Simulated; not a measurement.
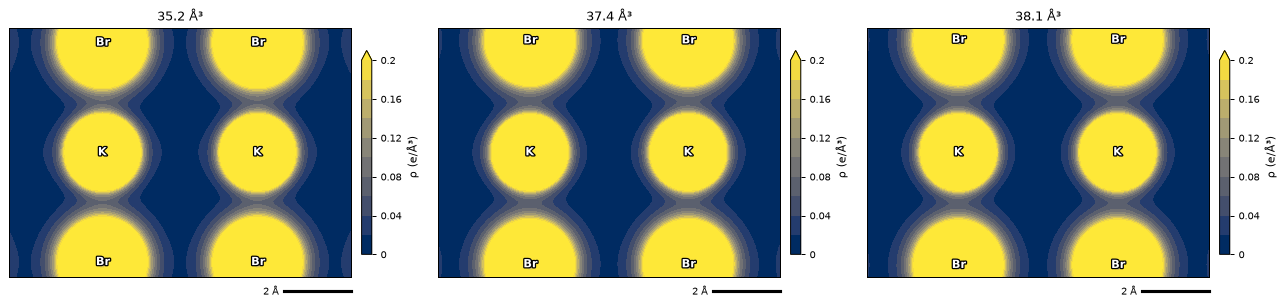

KBr. The valence pseudo-density of cells scaled evenly to different volumes (given per atom above each panel), on the (11̄0) plane of each (indices in the axes of the cell below), at one length scale and on one colour scale.

Theory: Kohn-Sham DFT of a periodic cell, PBE with D3(BJ), built-in PAW.

Core electrons are frozen (PAW), and the valence fields are smoothed inside the atomic spheres.

The largest cell:

```
Br K
1.0
     0.00000    3.36472    3.36472
     3.36472    0.00000    3.36472
     3.36472    3.36472    0.00000
Br K
1 1
Direct
  0.50000 0.50000 0.50000
  0.00000 0.00000 0.00000
```

| volume (Å³/atom) | K–Br contact in the plane (Å) | ρ at its midpoint (e/Å³) | pressure (GPa) | gap on the mesh (eV) | 
| --- | --- | --- | --- | --- |
| 35.22 | 3.278 | 0.091 | 0.1 | 4.49 | 
| 35.94 | 3.300 | ? | ? | ? | 
| 37.37 | 3.343 | 0.081 | −0.8 | 4.33 | 
| 38.09 | 3.365 | 0.078 | −1.0 | 4.28 | 

> Estimate the missing row, and compare with the calculation.

Over the known rows ln ρ falls by 1.78 per Å of K–Br distance (a least-squares line), which gives 0.087 e/Å³ at 3.300 Å; the calculation gives 0.087 e/Å³. For the pressure, a straight line in volume between the neighbouring rows gives −0.2 GPa; the calculation gives −0.2. For the gap on the mesh, a straight line in volume between the neighbouring rows gives 4.44 eV; the calculation gives 4.44.

Timing: 4 timed runs behind this (PBE+D3(BJ) single point; inputs of 2 atoms) took 0.88 to 0.91 s of wall time each, on 2 threads of Arm Neoverse V1. Launch command: `dft run input.yaml --threads 2 --pin off --max-ram 5120MiB --backend cpu --events-out ev --progress --plain --runs-dir out`. The hosts were shared with other jobs. The program was a development build.
